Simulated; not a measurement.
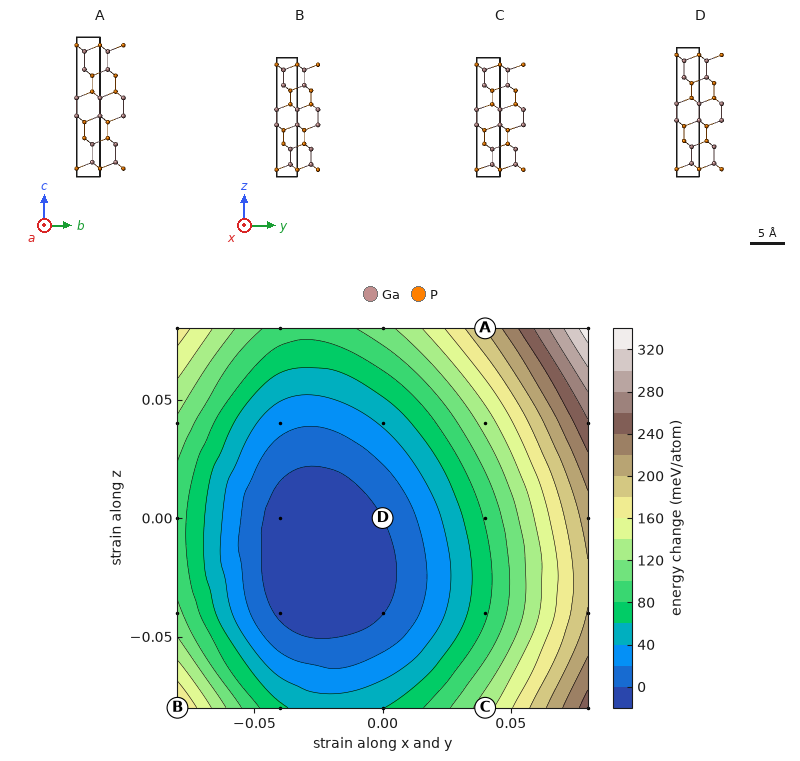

Energy scan for crystalline GaP (R-3m), in which the cell is strained equally along x and y and separately along z, with the atoms kept at their fractional coordinates. x, y and z are the Cartesian axes of the input. The map is interpolated between the computed points (dots). The lettered frames are marked on it. The picture is a ball-and-stick view of the conventional cell (3 times the calculation's cell), repeated 2 × 2 × 1 with one cell outlined, seen along the a axis. Lengths and directions refer to the drawn axes.

Level of theory: DFT LDA, scalar-relativistic, plane waves, PAW. (plane-wave cutoff 420 eV; k-point mesh 12 × 12 × 12; occupations gaussian; smearing width 0.05 eV; no spin polarisation). Energies (free energies at the smearing named) are counted from the cell as listed in its source, which wasn't relaxed.

What does the map show?

In pairs of (strain along x and y; strain along z): the lowest computed point lies at (−0.040, 0.000) (−10 meV/atom), the highest at (0.080, 0.080) (331 meV/atom). The valley is tilted: raising the in-plane strain is made harder by raising the strain along z. Over the ranges scanned the energy rises more along the first axis, the in-plane strain. The pressure runs from −12.5 GPa at (0.080, 0.080) to 23.4 GPa at (−0.080, −0.080). The band gap on the mesh, 0.71 eV in the reference, closes at 9 of the 25 computed points. The frames lie at A (0.040, 0.080): 201 meV/atom, B (−0.080, −0.080): 184 meV/atom, C (0.040, −0.080): 131 meV/atom, D (0.000, 0.000): 0 meV/atom.

The computed points:

Rows: strain along x and y; columns: strain along z; values in meV/atom.

```tsv
	−0.080	−0.040	0.000	0.040	0.080
−0.080	184	105	89	116	170
−0.040	64	−4	−10	27	92
0.000	59	−1	0	42	113
0.040	131	77	82	128	201
0.080	250	201	210	257	331
```

Time and hardware: 25 of the runs behind this (LDA single point; inputs of 4 atoms) took 15 to 45 s of wall time each (median 20 s), on one thread of Intel Xeon at 2.7 GHz. Launch command: `dft run input.yaml --threads 1 --pin off --max-ram 2560MiB --backend cpu --events-out ev --progress --plain --runs-dir out`. The hosts were shared with other jobs. The program was a development build.
